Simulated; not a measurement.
## Mending a single-point calculation on GeSi

System: GeSi (P3m1, 4 atoms in the cell).
Method of run 1: DFT, PBEsol, plane waves, PAW, no spin polarisation.

The structure derives from a Materials Project entry. Some settings of this run were made unusual or wrong on purpose. Text and figures count atoms from 1; the logs count them from 0 in places.

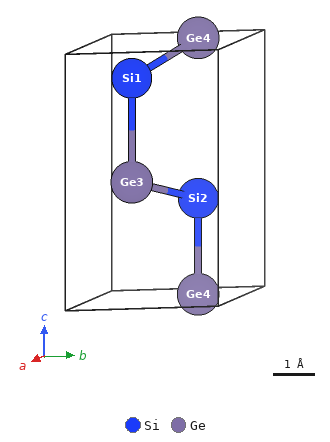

**Figure 1.** The input geometry (ball-and-stick view of the cell of the calculation, seen slightly off an axis; atoms are numbered from 1 in the order of the input). An atom can appear more than once, as a periodic image.

### The input, run 1
```yaml
crystal:
  lattice:
    - [3.9044512986, 0.0, 0.0]
    - [-1.9522256493, 3.3813540124, 0.0]
    - [0.0, 0.0, 6.450783]
  atoms:
    - { symbol: Si, position: [0.6666666667, 0.3333333333, 0.874607] }
    - { symbol: Si, position: [0.3333333333, 0.6666666667, 0.374607] }
    - { symbol: Ge, position: [0.6666666667, 0.3333333333, 0.4693880118] }
    - { symbol: Ge, position: [0.3333333333, 0.6666666667, 0.000392] }
basis:
  ecutwfc: 420
kpoints:
  mp_grid: { grid: [1, 1, 1] }
hamiltonian:
  xc: pbesol
scf:
  occupations: { method: gaussian, width: 0.03 }
  max_iter: 100
output:
  forces: true
  eigenvalues: true
  stress: true
```

Command:
```bash
dft run input.yaml --threads 2 --pin off --max-ram 5120MiB --backend cpu --events-out ev --progress --plain --runs-dir out
```

Hardware: 2 threads of Intel Xeon @ 2.50GHz (Skylake/Cascade Lake), 32 GiB of memory available, shared host.

### Output, shortened to warnings, some set-up lines, iterations and results (run 1)
```
Basis set: ecut = 420 eV, 1689 PW (Γ), exchange–correlation on 54×54×90 points (8 copies of the dense FFT grid, shifted against one another)
Symmetry: 6 space group operations
k-points: 1
Initial density: superposition of atomic densities (neutral atoms: chi_scale 0, normalization atom), corrected by the library's trained network
[...]
SCF iter   1: F=—  HF=-9728.814041 eV  |F-HF|=—  |Δ(HF+E_count)|=         —  Δρ=5.00e-2  dr2=3.48e0  ethr=1.77e-3  ⟨swp⟩=5.0  Hψ=101  notcnv=0
SCF iter   2: F=—  HF=-9728.222879 eV  |F-HF|=—  |Δ(HF+E_count)|=   5.91e-1  Δρ=3.42e-2  dr2=1.20e0  ethr=1.77e-3  ⟨swp⟩=3.0  Hψ=42  notcnv=0
SCF iter   3: F=—  HF=-9728.156830 eV  |F-HF|=—  |Δ(HF+E_count)|=   6.60e-2  Δρ=2.93e-2  dr2=1.35e0  ethr=1.77e-3  ⟨swp⟩=2.0  Hψ=25  notcnv=0
SCF iter   4: F=—  HF=-9728.143610 eV  |F-HF|=—  |Δ(HF+E_count)|=   1.32e-2  Δρ=3.63e-2  dr2=2.52e0  ethr=1.77e-3  ⟨swp⟩=2.0  Hψ=31  notcnv=0
SCF iter   5: F=—  HF=-9728.094682 eV  |F-HF|=—  |Δ(HF+E_count)|=   4.89e-2  Δρ=2.11e-2  dr2=6.49e-1  ethr=1.77e-3  ⟨swp⟩=1.0  Hψ=30  notcnv=0
[... 9 lines ...]
SCF iter  15: F=—  HF=-9728.012160 eV  |F-HF|=—  |Δ(HF+E_count)|=   4.53e-6  Δρ=2.00e-4  dr2=7.98e-5  ethr=3.22e-7  ⟨swp⟩=1.0  Hψ=22  notcnv=0
SCF iter  16: F=—  HF=-9728.012126 eV  |F-HF|=—  |Δ(HF+E_count)|=   3.41e-5  Δρ=9.98e-5  dr2=2.04e-5  ethr=2.22e-7  ⟨swp⟩=1.0  Hψ=22  notcnv=0
SCF iter  17: F=—  HF=-9728.012126 eV  |F-HF|=—  |Δ(HF+E_count)|=   3.53e-7  Δρ=5.63e-5  dr2=6.31e-6  ethr=5.65e-8  ⟨swp⟩=1.0  Hψ=22  notcnv=0
SCF iter  18: F=-9728.012126 eV  HF=-9728.012126 eV  |F-HF|=4.04e-8  |Δ(HF+E_count)|=   1.38e-7  Δρ=5.38e-6  dr2=5.58e-8  ethr=2.78e-10  ⟨swp⟩=3.0  Hψ=75  notcnv=0
SCF 1 converged in 18 iterations: F = -9728.012126 eV  dr2 = 5.58e-8
SCF converged after 18 iterations
Free energy (F): -9728.012126 eV
Harris-Foulkes:  -9728.012126 eV  (|F-HF|=4.04e-8)
Internal energy: -9727.988594 eV  (E = F + TS)
E sigma→0 (E₀):  -9728.000360 eV
Entropy (-TS):   -0.023531 eV (-5.883 meV/atom)
Fermi energy:    8.193783 eV
--- Per-component energies (eV) ---
  E_band       = -258.116991
  E_kinetic    = 334.988394
  E_local      = -5367.997978  (includes V_loc(G=0)·N_el)
  E_nonlocal   = 903.106626
  E_hartree    = 2376.314154
  E_xc         = -259.477203
  E_vxc        = -224.066452  (∫ρ·V_xc dr)
  E_paw        = -4970.620079  (= ΣΔE_a)
  E_vpaw       = -656.775350  (= ΣTr[D̂ρ^β])
  E_aug_tail   = 0.000578  (compensation charges beyond the density's cutoff)
  E_ewald      = -2746.202081
  E_core_change = 1.898994  (= ΣΔE_core)
  E_smearing   = -0.023531  (= −TS)
  E_closure    = 0.000000  (closes the sum)
  Σ components = -9728.012126   (vs F -9728.012126, Δ=0.00e0)
--- Forces (eV/Å), atoms counted from 1 ---
  atom   1  Si     0.00000000     0.00000000     1.28573348
  atom   2  Si    -0.00000000     0.00000000    -0.46713138
  atom   3  Ge    -0.00000000     0.00000000    -0.79797176
  atom   4  Ge    -0.00000000    -0.00000000    -0.02063355
  max |Σ_I F_I| component: 3.21e-6 eV/Å
--- Stress (GPa, compression-positive) ---
       47.093724      -0.000000       0.000000
        0.000000      47.093724       0.000000
        0.000000       0.000000      -4.472177
  P = ⅓ Tr σ = 29.9051 GPa (299.051 kbar)
```

**What went wrong, and how is the input to be mended?**

The input was spoiled on purpose: one k-point for a small cell (`kpoints.mp_grid.grid`). One point cannot sample the zone of a small cell. The run converged all the same; its numbers are those of the faulty input and shouldn't be used.

A run of the same system that converges differs from this input as follows (lines with − go, lines with + come):
```diff
-  mp_grid: { grid: [1, 1, 1] }
+  mp_grid: { grid: [12, 12, 6] }
-  max_iter: 100
```

### Output, shortened to warnings, some set-up lines, iterations and results (run 2)
```
Basis set: ecut = 420 eV, 1689 PW (Γ), exchange–correlation on 54×54×90 points (8 copies of the dense FFT grid, shifted against one another)
Symmetry: 6 space group operations
k-points: 100 of 864 (time reversal used)
Initial density: superposition of atomic densities (neutral atoms: chi_scale 0, normalization atom), corrected by the library's trained network
[...]
SCF iter   1: F=—  HF=-9749.648087 eV  |F-HF|=—  |Δ(HF+E_count)|=         —  Δρ=2.56e-3  dr2=7.35e-3  ethr=1.77e-3  ⟨swp⟩=6.2  Hψ=10807  notcnv=0
SCF iter   2: F=—  HF=-9749.645115 eV  |F-HF|=—  |Δ(HF+E_count)|=   2.97e-3  Δρ=1.56e-3  dr2=2.52e-3  ethr=2.04e-5  ⟨swp⟩=2.2  Hψ=3917  notcnv=0
SCF iter   3: F=—  HF=-9749.644729 eV  |F-HF|=—  |Δ(HF+E_count)|=   3.86e-4  Δρ=6.11e-4  dr2=1.65e-4  ethr=6.99e-6  ⟨swp⟩=2.0  Hψ=4000  notcnv=0
SCF iter   4: F=—  HF=-9749.644545 eV  |F-HF|=—  |Δ(HF+E_count)|=   1.84e-4  Δρ=2.05e-4  dr2=4.99e-5  ethr=4.58e-7  ⟨swp⟩=2.0  Hψ=3646  notcnv=0
SCF iter   5: F=—  HF=-9749.644551 eV  |F-HF|=—  |Δ(HF+E_count)|=   5.65e-6  Δρ=6.01e-5  dr2=5.11e-6  ethr=1.39e-7  ⟨swp⟩=3.0  Hψ=4015  notcnv=0
SCF iter   6: F=—  HF=-9749.644554 eV  |F-HF|=—  |Δ(HF+E_count)|=   2.79e-6  Δρ=2.01e-5  dr2=3.40e-7  ethr=1.42e-8  ⟨swp⟩=2.0  Hψ=3500  notcnv=0
SCF iter   7: F=—  HF=-9749.644554 eV  |F-HF|=—  |Δ(HF+E_count)|=   3.21e-7  Δρ=1.16e-5  dr2=8.93e-8  ethr=2.78e-10  ⟨swp⟩=5.2  Hψ=9835  notcnv=0
SCF iter   8: F=-9749.644554 eV  HF=-9749.644554 eV  |F-HF|=4.33e-9  |Δ(HF+E_count)|=   5.77e-9  Δρ=2.73e-6  dr2=8.06e-9  ethr=2.48e-10  ⟨swp⟩=4.0  Hψ=7183  notcnv=0
SCF 1 converged in 8 iterations: F = -9749.644554 eV  dr2 = 8.06e-9
SCF converged after 8 iterations
Free energy (F): -9749.644554 eV
Harris-Foulkes:  -9749.644554 eV  (|F-HF|=4.33e-9)
Internal energy: -9749.644550 eV  (E = F + TS)
E sigma→0 (E₀):  -9749.644552 eV
Entropy (-TS):   -0.000004 eV (-0.001 meV/atom)
Fermi energy:    7.717932 eV
--- Per-component energies (eV) ---
  E_band       = -307.398364
  E_kinetic    = 303.879217
  E_local      = -5324.465250  (includes V_loc(G=0)·N_el)
  E_nonlocal   = 893.322227
  E_hartree    = 2338.328991
  E_xc         = -259.400341
  E_vxc        = -223.300613  (∫ρ·V_xc dr)
  E_paw        = -4957.006885  (= ΣΔE_a)
  E_vpaw       = -633.490251  (= ΣTr[D̂ρ^β])
  E_aug_tail   = 0.000579  (compensation charges beyond the density's cutoff)
  E_ewald      = -2746.202081
  E_core_change = 1.898994  (= ΣΔE_core)
  E_smearing   = -0.000004  (= −TS)
  E_closure    = 0.000000  (closes the sum)
  Σ components = -9749.644554   (vs F -9749.644554, Δ=0.00e0)
--- Forces (eV/Å), atoms counted from 1 ---
  atom   1  Si     0.00000000    -0.00000000    -0.90879990
  atom   2  Si    -0.00000000     0.00000000    -0.86752650
  atom   3  Ge     0.00000000    -0.00000000     1.99526886
  atom   4  Ge     0.00000000     0.00000000    -0.21894185
  max |Σ_I F_I| component: 6.12e-7 eV/Å
--- Stress (GPa, compression-positive) ---
        1.923378       0.000000       0.000000
        0.000000       1.923378       0.000000
        0.000000       0.000000      -2.519330
  P = ⅓ Tr σ = 0.4425 GPa (4.425 kbar)
```

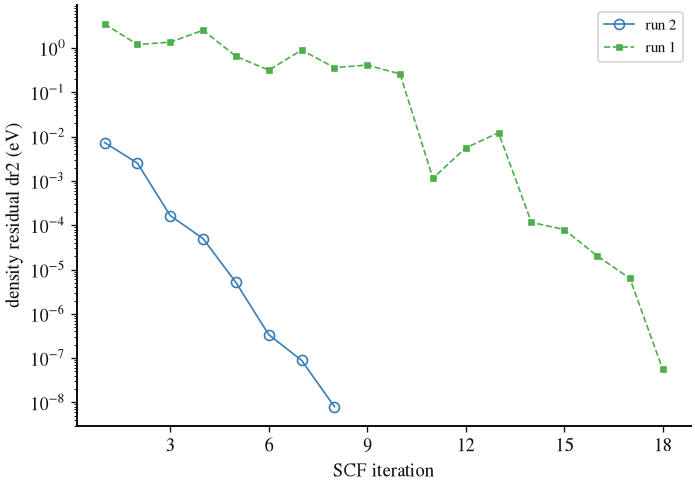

**Figure 2.** Convergence of the two runs: density residual dr2 against the SCF iteration. Run 2 takes 8 iterations in all, and run 1 takes 18.

### The two runs side by side

```csv
quantity,run 1,run 2
outcome,converged,converged
free energy per atom (eV),−2432.0030,−2437.4111
"energy per atom, smearing taken to zero (eV)",−2432.0001,−2437.4111
gap on the mesh (eV),0.04,0.12
pressure (GPa),29.91,0.44
largest force (eV/Å),1.286,1.995
SCF iterations,18,8
irreducible k-points,1,100
plane waves at Γ,1689,1689
wall time (shared host),0.81 s,8.7 s
```

The free energy of run 2 is 5408.1 meV per atom lower, which comes mainly from the change of mesh; a solver setting shouldn't move a converged energy. The gap on the mesh goes from 0.04 to 0.12 eV. The pressure goes from 29.91 to 0.44 GPa. The largest force goes from 1.286 to 1.995 eV/Å. The SCF takes 8 iterations against 18. The irreducible k-points go from 1 to 100.
